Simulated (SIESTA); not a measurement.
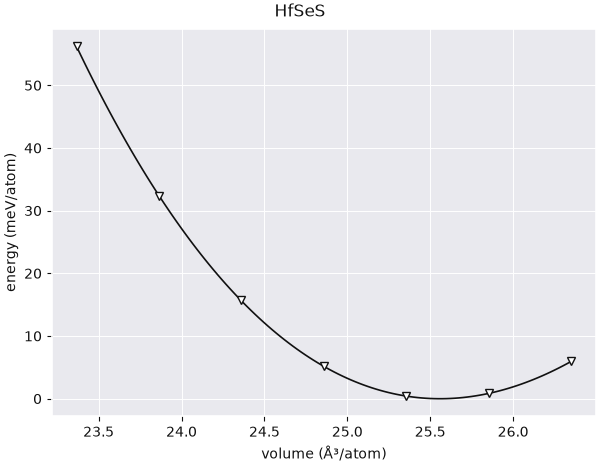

Plotted: energy against volume for HfSeS, space group P3m1 (No. 156).

Starting cell:
```xyz
3
Lattice="3.7020 0.0000 0.0000 -1.8510 3.2061 0.0000 0.0000 0.0000 6.2832" Properties=species:S:1:pos:R:3 pbc="T T T"
Hf    0.0000    0.0000    6.2085
Se    0.0000    2.1374    1.5236
S     1.8510    1.0687    4.8342
```

Calculation (SIESTA 5.4.2): DFT in numerical atomic orbitals with pseudopotentials, no spin polarisation; energies at scaled volumes of the given cell, shape and fractions fixed, counted from the fit's minimum, third-order Birch-Murnaghan fit. Level: PBE.

k mesh 8×8×5; occupations Fermi–Dirac; smearing width 0.05 eV; potentials PseudoDojo 0.4 standard, converted to PSML, two zetas on semicore shells; program settings basis DZP, mesh cutoff 800 Ry.

From this curve and the settings, what does the calculation give for the pressure at the same points?

The pressure falls from 8.91 GPa at volume 23.37 Å³/atom to −2.33 GPa at 26.35 Å³/atom, and changes sign near 25.57 Å³/atom.

```csv
volume (Å³/atom),pressure (GPa)
23.37,8.91
23.86,6.53
24.36,4.38
24.86,2.43
25.36,0.68
25.85,-0.92
26.35,-2.33
```

Note: mulliken charges of long orbitals; short basis over semicore shells; the atomic fractions, and in a volume scan the shape, are frozen while scaling, which makes layered, chain and framework solids too stiff.

Time and hardware: the PBE equation of state behind this (3 atoms in its input) took 7.4 min on one thread of Arm Neoverse V2. The host was shared, so the time is rough.
